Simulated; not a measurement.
Geometry relaxation of C (part 1 of 5)

- system: C (slab, 11 atoms in the cell)
- method: DFT PBEsol, scalar-relativistic, plane waves, PAW, spin-polarised

The structure derives from an entry of the Crystallography Open Database. The input holds or restrains some coordinates. It belongs to a series of runs on one base structure; here: C put at a bridge C-C site. Figures and captions count atoms from 1; the log counts them from 0 in places.

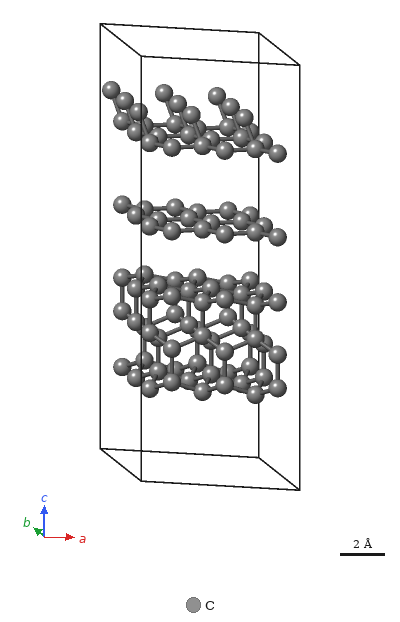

Figure 1. The structure as given in the input (ball-and-stick view of the 3 × 3 repeat of the cell, with the vacuum cut short, seen slightly off an axis). An atom can appear more than once, as a periodic image.

Input:
```yaml
crystal:
  lattice:
    - [2.4988149646, 0.0, 0.0]
    - [-1.2494074823, 2.1640372387, 0.0]
    - [0.0, 0.0, 27.8442861297]
  atoms:
    - { symbol: C, position: [0.3333333333, 0.6666666667, 0.305269094] }
    - { symbol: C, position: [0.6666666667, 0.3333333333, 0.3240382866] }
    - { symbol: C, position: [0.6666666667, 0.3333333333, 0.3799852433] }
    - { symbol: C, position: [0.3333333333, 0.6666666667, 0.3987544359] }
    - { symbol: C, position: [0.3333333333, 0.6666666667, 0.4547013926] }
    - { symbol: C, position: [0.6666666667, 0.3333333333, 0.4675208843] }
    - { symbol: C, position: [0.6666666667, 0.3333333333, 0.5763587933] }
    - { symbol: C, position: [0.3333333333, 0.6666666667, 0.5766710011] }
    - { symbol: C, position: [0.3333333333, 0.6666666667, 0.7160442768] }
    - { symbol: C, position: [0.6666666667, 0.3333333333, 0.7160459545] }
    - { symbol: C, position: [0.1666666667, -0.1666666667, 0.7641707294], spin: 2.0 }
basis:
  ecutwfc: 420
kpoints:
  mp_grid: { grid: [12, 12, 1] }
hamiltonian:
  xc: pbesol
scf:
  occupations: { method: gaussian, width: 0.05 }
output:
  forces: true
  eigenvalues: true
  populations: true
  write_density: true
  write_potential: true
  elf: true
  volumetric_format: npy
magnetization:
  spin_polarized: true
relax:
  adjacent_minimum: "off"
  f_tol: 0.03
  max_steps: 70
  constraints: [{ sites: [0, 1, 2, 3, 4] }]
efield:
  axis: 3
  dipole_correction: true
  ramp_width: 0.04
```

Launch command:
```bash
dft run input.yaml --threads 2 --pin off --max-ram 5120MiB --backend cpu --events-out ev --progress --plain --runs-dir out
```

Log:
```
Engine: dft, x86_64-unknown-linux-gnu
Pseudopotentials: kind: paw
Pseudopotential: C, paw, valence charge 4, recommended cutoff 420 eV (normal), C.paw
Functional definition: PBEsol
  exchange = pbesol_x
  correlation = pbesol_c
Crystal: 11 atoms, lattice volume = 150.569 Å³
Basis set: ecut = 420 eV, 2883 PW (Γ), exchange–correlation on 36×36×384 points (8 copies of the dense FFT grid, shifted against one another)
Bands: 34, of which v1, the nominal top of the filled ones, is band 22 counted from 1 (21 counted from 0)
Symmetry: 2 space group operations
k-points: 43 of 144 (time reversal used)
Non-local potential: C, projectors of the file, l = 0: 2, l = 1: 2, l = 2: 1
PAW form: soft (Blöchl's): semilocal exchange-correlation on the pseudo side does not see the compensation charge
PAW frozen core: C, regenerated for the run's functional, and the local potential with it (the file was generated under x = pbe(κ = 0.804, μ = 0.2195149727645171), c = pbe(β = 0.06672455060314922))
PAW one-centre angular grid: C, 110 points (default); XC on 64 Gauss nodes
Initial density: superposition of atomic densities (neutral atoms: chi_scale 0, normalization atom)
Starting moments: Σ|m| = 2 μB on 1 of 11 sites
Initial wavefunctions: pseudopotential atomic-orbital guess
Functional: x = pbesol(κ = 0.804, μ = 0.12345679012345678), c = pbesol(β = 0.046)
```

The PBEsol relaxation behind this (11 atoms in its input) needed 9.2 min on 2 threads of AMD EPYC 7R43 (Zen 3), with a peak memory of 0.64 GiB. The host was shared, so the time is rough. The program was a development build.
